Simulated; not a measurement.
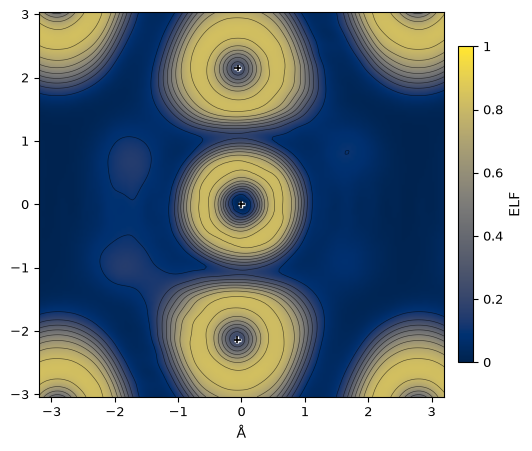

The ELF on a plane through atoms (crosses mark nuclei in the plane).

Computed with DFT PBE, scalar-relativistic, plane waves, PAW.

Candidates:
A. BaSi, a = 5.03 Å, b = 12.11 Å, c = 4.14 Å, α = 90.00°, β = 90.00°, γ = 90.00°. Space group Cmcm.
B. AlN, a = 7.63 Å, b = 7.63 Å, c = 7.63 Å, α = 109.47°, β = 109.47°, γ = 109.47°. Space group F-43m; a cell that goes back to a database of computed crystals (as listed there, or changed since), not necessarily the ambient phase.
C. Zr₆O₁₁ (cell with a defect), a = 5.70 Å, b = 6.09 Å, c = 9.01 Å, α = 81.49°, β = 71.57°, γ = 62.08°. 

Which candidate gave the map?

Candidate C: Zr₆O₁₁ on the (001) plane of the calculation cell, which holds Zr and O. Zr–O (2.14 Å): the ELF peaks at about 0.85 in the valence shell of O, 0.6 Å from its nucleus, and drops to about 0.20 between the two atoms: no shared electron pair shows on this line.

Wall times: PBE single point (32 atoms), 6 s on 4 threads; PBE relaxation (17 atoms), 70 s on 4 threads; PBE cell relaxation (4 atoms), 2.3 min on one thread. They ran on Arm Neoverse V2. This isn't a like-for-like benchmark. The hosts were shared, so the times are rough. The program was a development build.
